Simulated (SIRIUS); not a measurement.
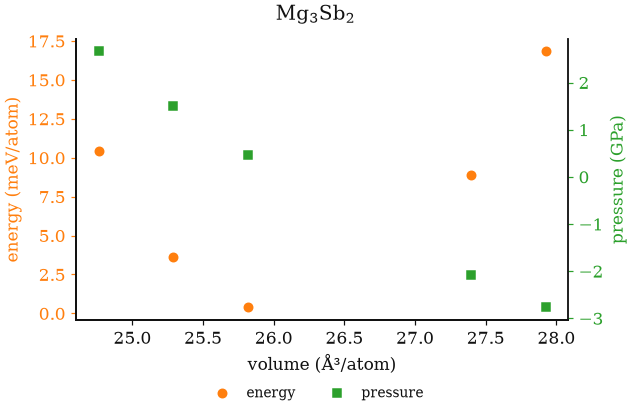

The figure shows the energy and pressure against volume for Mg₃Sb₂, space group P-3m1 (No. 164).

Starting cell:
```yaml
crystal:
  lattice:
    - [4.58200, 0.00000, 0.00000]
    - [-2.29100, 3.96813, 0.00000]
    - [0.00000, 0.00000, 7.24400]
  atoms:
    - { symbol: Sb, position: [0.66667, 0.33333, 0.76500] }
    - { symbol: Sb, position: [0.33333, 0.66667, 0.23500] }
    - { symbol: Mg, position: [0.00000, 0.00000, 0.00000] }
    - { symbol: Mg, position: [0.66667, 0.33333, 0.37000] }
    - { symbol: Mg, position: [0.33333, 0.66667, 0.63000] }
```

Method: plane-wave DFT, no spin polarisation; energies at scaled volumes of the given cell, shape and fractions fixed, counted from the fit's minimum, third-order Birch-Murnaghan fit (SIRIUS 7.12.0). Level: PBEsol.

```
       setting                          value
        k mesh                          7×7×4
   occupations                    Fermi–Dirac
smearing width                        0.05 eV
    potentials  dojo sr pbesol 0.4.1 standard
   wave cutoff                        1152 eV
density cutoff                        4606 eV
```

The points at volume 26.34 Å³/atom and 26.87 Å³/atom are left out of the plot. What values does the calculation give there?

```csv
volume (Å³/atom),energy (meV/atom),pressure (GPa)
26.34,0.38,-0.47
26.87,3.31,-1.32
```

Note: the atomic fractions, and in a volume scan the shape, are frozen while scaling, which makes layered, chain and framework solids too stiff.

Time and hardware: the PBEsol equation of state behind this (5 atoms in its input) took 7.8 min of wall time on 4 threads of AMD EPYC 9R45 (Zen 5). The host was shared with other jobs.
